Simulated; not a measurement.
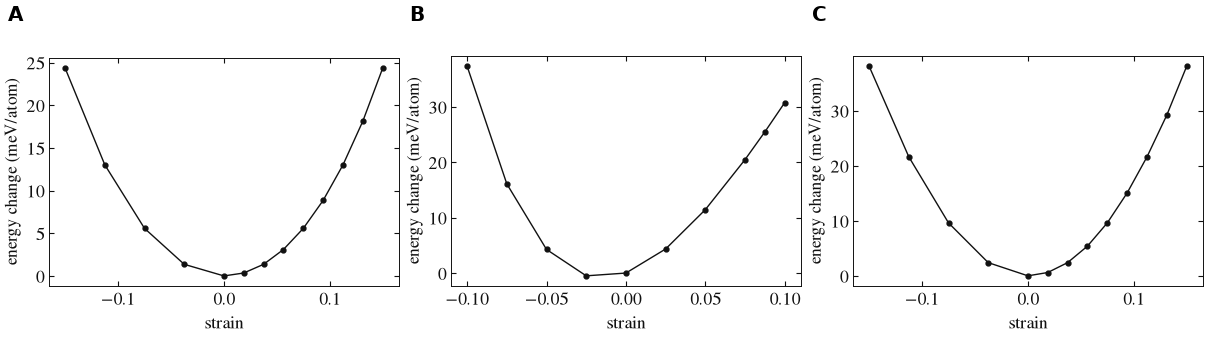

Each panel shows the energy change against strain for one of these solids: LiF, Fm-3m (No. 225), 8.2 Å³/atom, strain pattern [0, 1, 0, 0, 0, 0]; PbS, Fm-3m (No. 225), 26.1 Å³/atom, strain pattern [0, 0, 0, 1, 0, 0]; TlF, P4/nmm (No. 129), 21.9 Å³/atom, strain pattern [0, 0, 0, 0, 0, 1].

Computed with an electronic-structure code: homogeneous strain of a crystal along one Voigt pattern with engineering shear, fractional coordinates fixed, by plane-wave density functional theory with PAW datasets, free energies less that of the undisturbed cell; scalar-relativistic. Level: r2SCAN, no spin polarisation.

Q: Which panel belongs to which solid?

A: A is TlF (energy change from 0.00 meV/atom to 24.34 meV/atom); B is LiF (energy change from −0.50 meV/atom to 37.33 meV/atom); C is PbS (energy change from 0.00 meV/atom to 38.09 meV/atom).

For LiF, limits of the calculation: reference crystal is not relaxed.

For PbS, limits of the calculation: gap closes along the scan on a mesh chosen for the insulator; reference crystal is not relaxed.

For TlF, limits of the calculation: reference crystal is not relaxed.

Cost: 28 of the runs behind this (r2SCAN single point; inputs of 2 to 4 atoms) took 1.4 to 16 s of wall time each (median 11 s), on one thread of Arm Neoverse V1 or Arm Neoverse V2. Launch command: `dft run input.yaml --threads 1 --pin off --max-ram 2560MiB --backend cpu --events-out ev --progress --plain --runs-dir out`. The hosts were shared, and the program was a development build.
